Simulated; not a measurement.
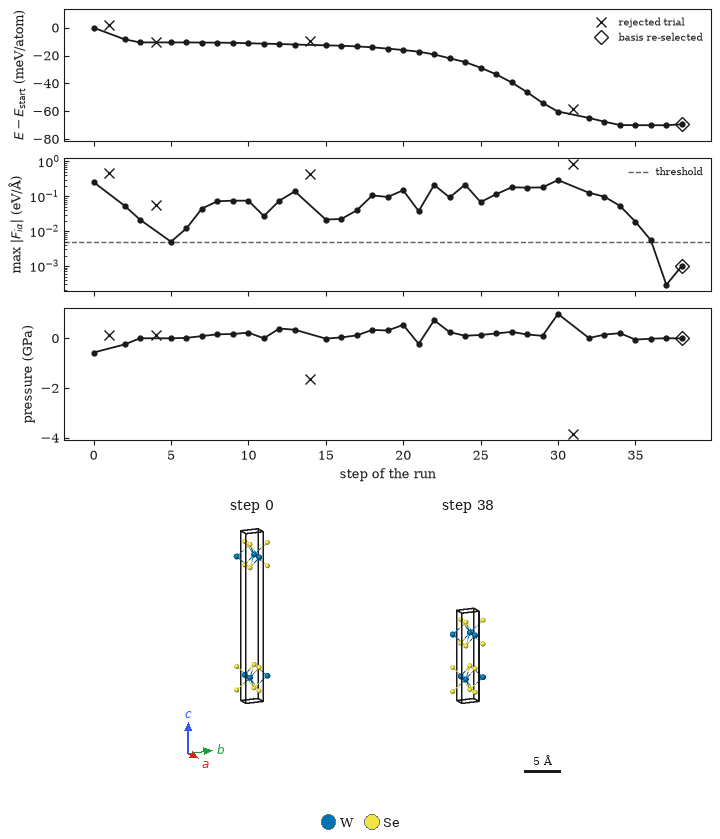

First and last geometry of a relaxation of a crystal of WSe2 (set up in P-3m1), with the history of the run. Style: ball-and-stick. Shown: the cell of the calculation, slightly off an axis.

Computed with DFT PBE+D3(BJ), scalar-relativistic, plane waves, PAW.

Input
```yaml
crystal:
  lattice:
    - [3.317853269, 0.0, 0.0]
    - [-1.6589266345, 2.873345217, 0.0]
    - [0.0, 0.0, 24.06851927]
  atoms:
    - { symbol: W, position: [0.66666667, 0.33333333, 0.14153752] }
    - { symbol: W, position: [0.33333333, 0.66666667, 0.85846248] }
    - { symbol: Se, position: [0.33333333, 0.66666667, 0.21059449] }
    - { symbol: Se, position: [0.66666667, 0.33333333, 0.9275621] }
    - { symbol: Se, position: [0.33333333, 0.66666667, 0.0724379] }
    - { symbol: Se, position: [0.66666667, 0.33333333, 0.78940551] }
basis:
  ecutwfc: 420
kpoints:
  mp_grid: { grid: [12, 12, 2] }
hamiltonian:
  xc: pbe
  dispersion: d3bj
scf:
  occupations: { method: gaussian, width: 0.02 }
output:
  forces: true
  stress: true
  eigenvalues: true
relax:
  adjacent_minimum: "off"
  f_tol: 0.005
  max_steps: 80
  cell: { stress_tol: 0.05 }
```

Run as
```bash
dft run input.yaml --threads 4 --pin off --max-ram 10240MiB --backend cpu --events-out ev --progress --plain --runs-dir out
```

Question: What do the curves and the structures tell?

Answer: It converged. After 33 accepted moves (38 points after the start) the energy has fallen by 69.4 meV per atom. Largest force component: 0.26 eV/Å at the start, 0.001 eV/Å at the end. The pressure goes from −0.57 to −0.01 GPa. The line search rejected the trial steps at points 1, 4, 14, 31 of the run, counted from 0. At 1 point the geometry stayed and the basis and grid were re-selected for the new cell (energy shift of 0.7 meV per atom at most each time). The largest moves relative to the cell, 2.19 Å, are those of Se3 and Se6. Se6 goes along −c. By element the largest moves are Se 2.19 Å, W 1.39 Å. The volume changes by −48.1 %, with a = b 3.318 → 3.279 Å (−1.2 %), c 24.069 → 12.793 Å (−46.8 %). The space group (tolerance 0.01 Å) goes from P-3m1 (No. 164) to P6_3/mmc (No. 194). The run took 3.1 min on 4 threads of Intel(R) Xeon(R) 6975P-C (Granite Rapids) (shared host), peak memory 0.94 GiB.
